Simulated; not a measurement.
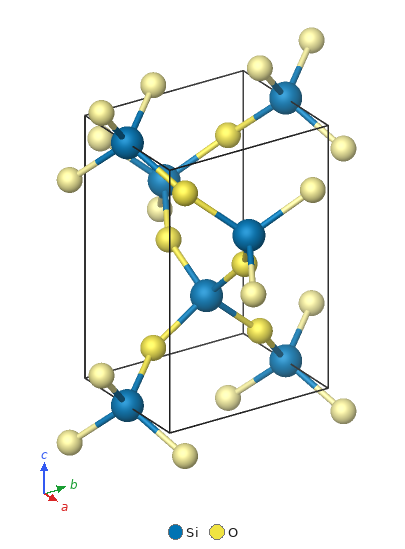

We look at a ball-and-stick model of the crystal slightly off an axis. The frame is the simulation cell; atoms at its boundary are shown with their periodic copies. Atoms just outside the outline that bond to atoms inside are added, in fainter colours.

Results below were computed with DFT, PAW plane waves, r2SCAN; the settings were a basis cut at 500 eV, a 6×6×5 grid in reciprocal space, Fermi-Dirac smearing of 0.1 eV, no spin polarisation.

Question: What are the atomic charges by Bader's partition?

Answer: Si +3.37 e; O -1.69 e.

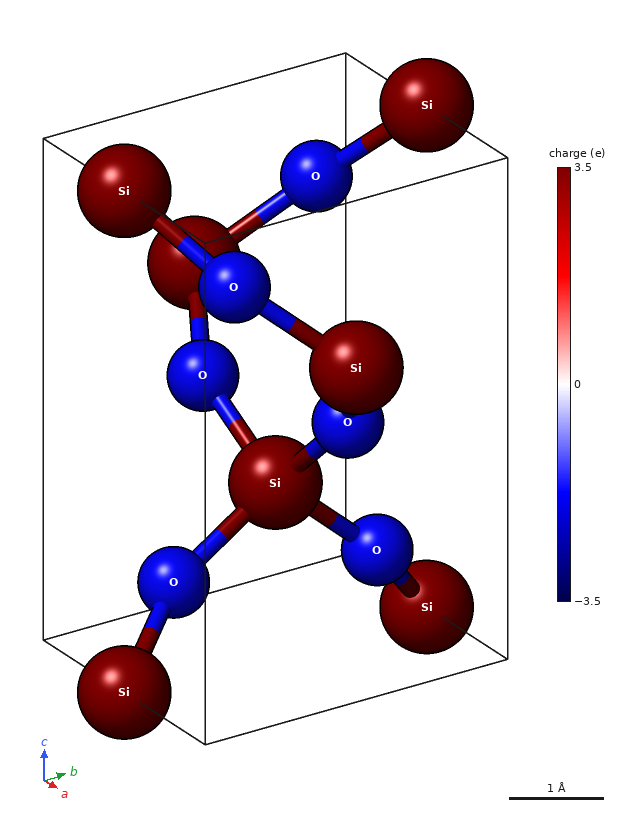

The atoms coloured by those charges.

The structure was taken from a measured structure from the Crystallography Open Database, scaled to 104.2 % of the listed volume. What is shown is the relaxed result from the program, DFT, PAW plane waves, r2SCAN.

Timing: the run behind this (9 atoms in its input) took 63 s of wall time on 2 threads of Intel Xeon 6975P-C (Granite Rapids). The host was shared, and the program was a development build.
